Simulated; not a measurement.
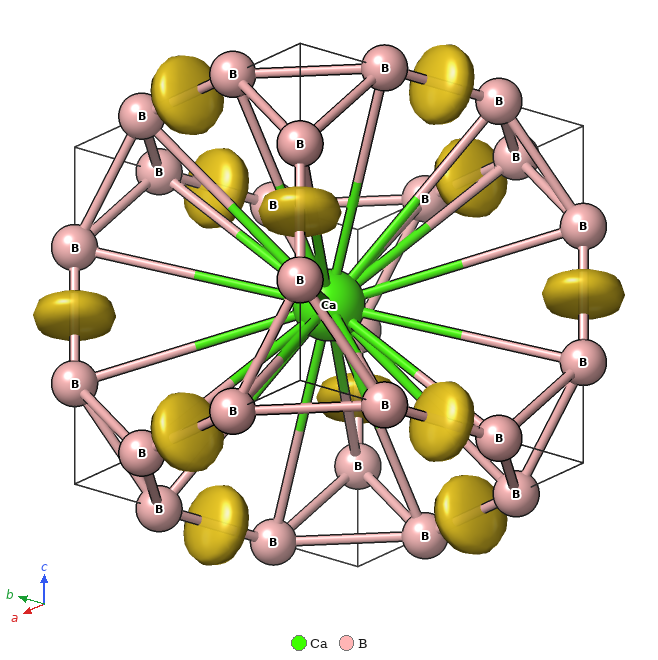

The picture shows: CaB$_{6}$. Isosurface of the electron localisation function at 0.9 (yellow), seen at an oblique angle. Only the valence region is drawn (cores and ρ < 0.01 e/Å³ removed). Sticks mark near contacts.

Space group Pm-3m.

All numbers below come from an electronic-structure code, DFT PBEsol, scalar-relativistic, plane waves, PAW.

Describe the localisation domains.

The ELF exceeds this value in three regions between bonded B–B atoms (shared pairs), counted in one cell of 7 atoms. Regions shared between cells count once.

Values along some short contacts:
B–B (1.67 Å): the ELF peaks at about 0.95 between the atoms. Ca–B (3.05 Å): the ELF peaks at about 0.55 in the valence shell of B, 0.9 Å from its nucleus, and drops to about 0.05 between the two atoms: no localised pair shows between them.

Timing: the PBEsol relaxation behind this (7 atoms in its input) took 4.9 s (wall time) on 2 threads of Intel Xeon Platinum 8488C (Sapphire Rapids), with a peak memory of 0.42 GiB. The host was shared, so the time is rough. The program was a development build.
